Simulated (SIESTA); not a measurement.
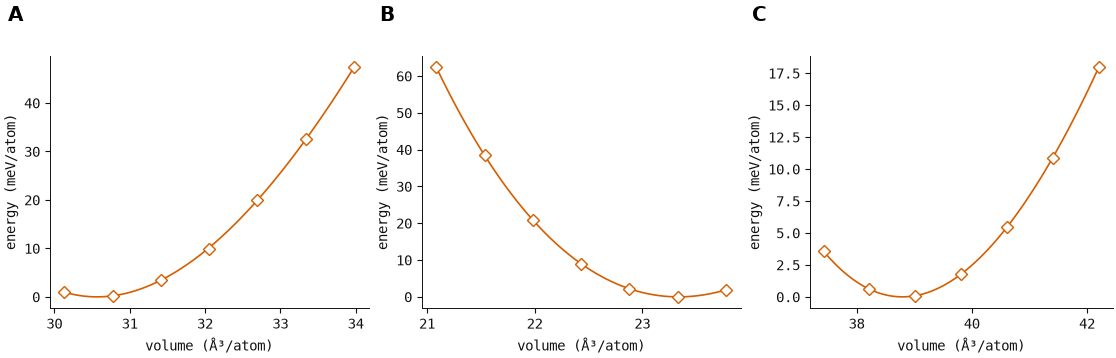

Each panel shows the energy against volume for one of these solids: CsSnBr₃, Pm-3m (No. 221); SnS₂, P-3m1 (No. 164); TePb, Pm-3m (No. 221).

How it was computed, with SIESTA 5.4.2: DFT in numerical atomic orbitals with pseudopotentials, no spin polarisation; energies at scaled volumes of the given cell, shape and fractions fixed, counted from the fit's minimum, third-order Birch-Murnaghan fit. Level: PBEsol.

Q: Match the panels to the solids.

A: A is TePb (energy from 0.26 meV/atom to 47.37 meV/atom, V0 30.57 Å³/atom, B0 49.3 GPa); B is SnS₂ (energy from 0.01 meV/atom to 62.40 meV/atom, V0 23.34 Å³/atom, B0 76.2 GPa); C is CsSnBr₃ (energy from 0.09 meV/atom to 17.97 meV/atom, V0 38.79 Å³/atom, B0 22.3 GPa).

For CsSnBr₃, limits of the calculation: mulliken charges of long orbitals.

For SnS₂, limits of the calculation: the atomic fractions, and in a volume scan the shape, are frozen while scaling, which makes layered, chain and framework solids too stiff.

For TePb, limits of the calculation: mulliken charges of long orbitals; spin-orbit coupling left out, heavy elements.

Timing: 3 timed runs behind this (PBEsol equation of state; inputs of 2 to 5 atoms) took 3.7 to 4.5 min of wall time each, on one thread of Arm Neoverse V1 or Arm Neoverse V2. The hosts were shared with other jobs.
